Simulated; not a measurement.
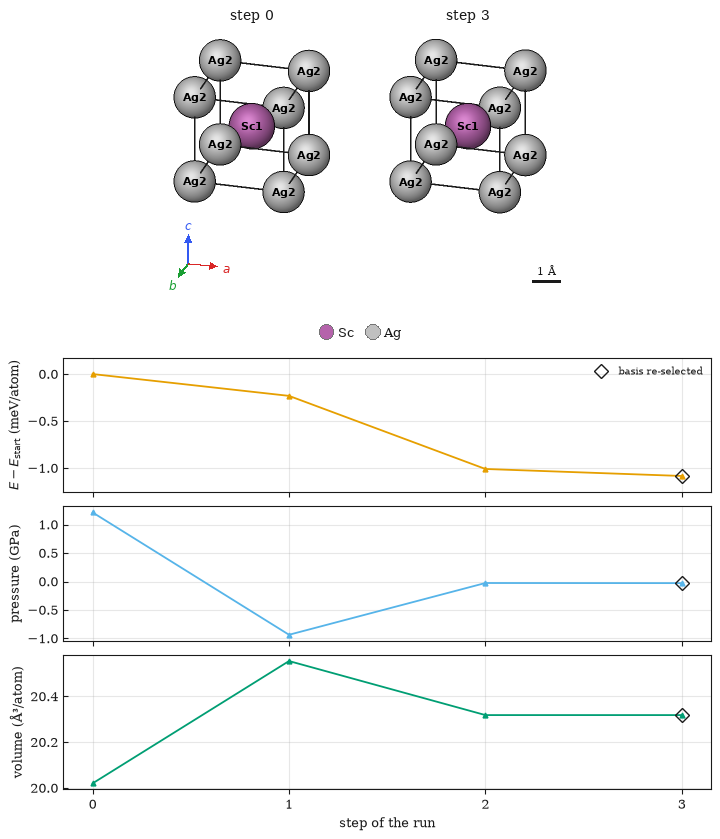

First and last geometry of a relaxation of crystalline ScAg (set up in Pm-3m), with the history of the run. A spheres-only model of the cell of the calculation, seen from a free direction.

Computed with an electronic-structure code, DFT PBE, scalar-relativistic, plane waves, PAW. (plane-wave cutoff 420 eV; k-point mesh 16 × 16 × 16; occupations gaussian; smearing width 0.1 eV; no spin polarisation; cell and atoms relaxed; force threshold 0.01 eV/Å; at most 80 steps)

**Read the history and describe the run.**

It converged. No atom moves by more than 0.005 Å relative to the cell. The volume changes by +1.5 %, with a = b = c 3.421 → 3.438 Å (+0.5 %). Among the contacts that change: Sc1–Ag2 2.963 → 2.977 Å. The space group stays Pm-3m (No. 221). After 2 accepted moves (3 points after the start) the energy has fallen by 1.1 meV per atom. All forces vanish by symmetry, so only the cell relaxes. The pressure goes from 1.21 to −0.03 GPa. At 1 point the geometry stayed and the basis and grid were re-selected for the new cell (energy shift of 0.1 meV per atom at most each time).

Timing: the PBE cell relaxation behind this (2 atoms in its input) needed 23 s of wall time on one thread of Arm Neoverse V2, with a peak memory of 0.41 GiB. Launch command: `dft run input.yaml --threads 1 --pin off --max-ram 2048MiB --backend cpu --events-out ev --progress --plain --runs-dir out`. The host was shared, and the program was a development build.
